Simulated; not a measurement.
Consider In2Cu.

The calculation's input:

```
crystal:
  lattice:
    - [-3.59326911, 3.59326911, 2.55047011]
    - [3.59326911, -3.59326911, 2.55047011]
    - [3.59326911, 3.59326911, -2.55047011]
  atoms:
    - { symbol: In, position: [0.15287051, 0.65287051, 0.80574101] }
    - { symbol: In, position: [0.84712949, 0.34712949, 0.19425899] }
    - { symbol: In, position: [0.34712949, 0.15287051, 0.5] }
    - { symbol: In, position: [0.65287051, 0.84712949, 0.5] }
    - { symbol: Cu, position: [0.0, 0.0, 0.0] }
    - { symbol: Cu, position: [0.5, 0.5, 0.0] }
basis:
  ecutwfc: 420
kpoints:
  mp_grid: { grid: [10, 10, 10] }
hamiltonian:
  xc: pbe
scf:
  occupations: { method: gaussian, width: 0.1 }
output:
  forces: true
  stress: true
  eigenvalues: true
  write_density: true
  write_potential: true
  elf: true
  volumetric_format: npy
relax:
  adjacent_minimum: "off"
  f_tol: 0.01
  max_steps: 80
  cell: { stress_tol: 0.05 }
```

Run with:

```sh
dft run input.yaml --threads 1 --pin off --max-ram 2560MiB --backend cpu --events-out ev --progress --plain --runs-dir out
```

Below, planes, directions and counts refer to the conventional cell (a = 7.20 Å, b = 7.20 Å, c = 5.11 Å, α = 90.00°, β = 90.00°, γ = 90.00°).

The fields are those of the run's last geometry, not of the input's.

Space group I4/mcm; a structure taken from a database or generated by program, which may or may not match a known phase; computed without spin polarisation.

The calculation used an electronic-structure code, DFT PBE, scalar-relativistic, plane waves, PAW.

Predict the valence pseudo-density and electron localisation function between the atoms.

In–Cu (2.72 Å): the density is about 0.26 e/Å³ at the midpoint; the ELF is about 0.30 at the midpoint.

Does the calculation give a band gap?

It is metallic or semimetallic at this level of theory: no gap opens.

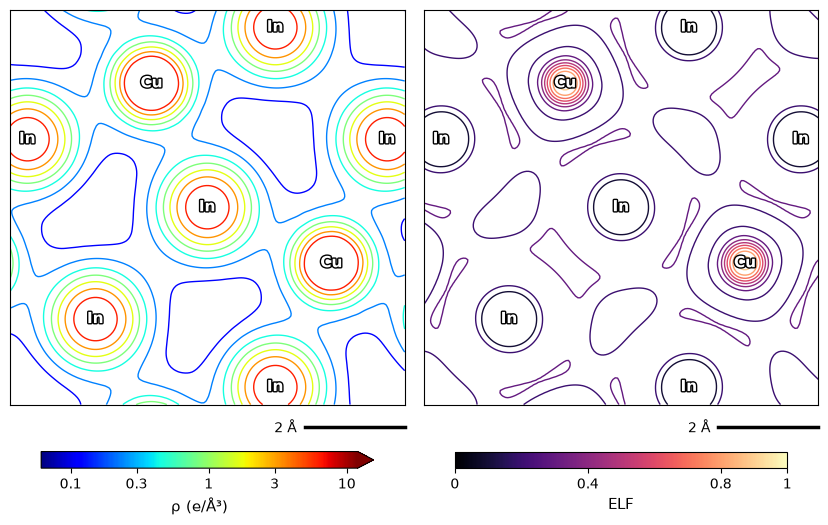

Computed valence pseudo-density and electron localisation function on the (001) plane of the conventional cell, in this order. 

The density is the valence pseudo-density of a PAW calculation; it isn't the true density close to the nuclei.

Time and hardware: the PBE cell relaxation behind this (6 atoms in its input) took 2.9 min of wall time on one thread of Arm Neoverse V2, with a peak memory of 0.77 GiB. The host was shared, so the time is rough. The program was a development build.
